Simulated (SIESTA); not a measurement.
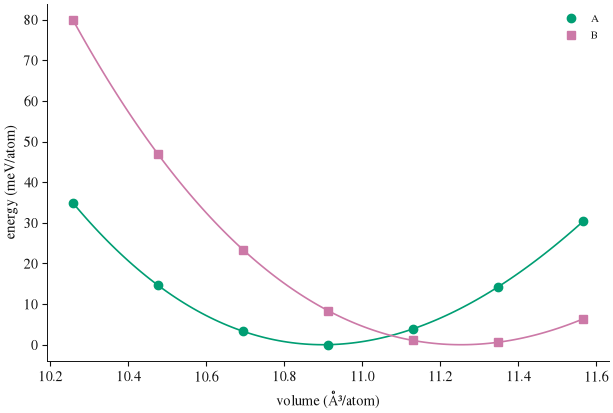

The figure compares two calculations of the energy against volume, each curve from its own zero. The first is for HfO₂, space group P4_2/nmc (No. 137).

The cell holds 6 atoms.

Calculation (SIESTA 5.4.2): DFT in numerical atomic orbitals with pseudopotentials, no spin polarisation; energies at scaled volumes of the given cell, shape and fractions fixed, counted from the fit's minimum, third-order Birch-Murnaghan fit. Level: PBE with D3(BJ).

k mesh 6×6×4; occupations Fermi–Dirac; smearing width 0.05 eV; potentials PseudoDojo 0.4 standard, converted to PSML; program settings basis DZP, mesh cutoff 800 Ry.

In the second, the level changes from PBE with D3(BJ) to PBEsol with D3(BJ). The second calculation uses k mesh 6×6×4.

> Which of A and B is the second calculation, and what did the change do?

A. The equilibrium volume falls from 11.25 to 10.90 Å³/atom (−3.1 %) and the bulk modulus rises from 246 to 265 GPa (+7.7 %).

For PBE with D3(BJ), limits of the calculation: short basis over semicore shells; the atomic fractions, and in a volume scan the shape, are frozen while scaling, which makes layered, chain and framework solids too stiff.

For PBEsol with D3(BJ), limits of the calculation: mulliken charges of long orbitals; short basis over semicore shells; the atomic fractions, and in a volume scan the shape, are frozen while scaling, which makes layered, chain and framework solids too stiff.

V0 and the bulk modulus come from third-order Birch–Murnaghan fits.

Wall time of the runs with 6 atoms in the input: PBEsol+D3(BJ) single point (7 runs), 2 to 2.4 min each on one thread of Intel Xeon Platinum 8375C (Ice Lake); PBE+D3(BJ) equation of state, 14 min on one thread of Arm Neoverse V1; PBEsol+D3(BJ) equation of state, 16 min on one thread of Intel Xeon Platinum 8375C (Ice Lake). The times give a sense of scale, and aren't a controlled comparison. The hosts were shared with other jobs.
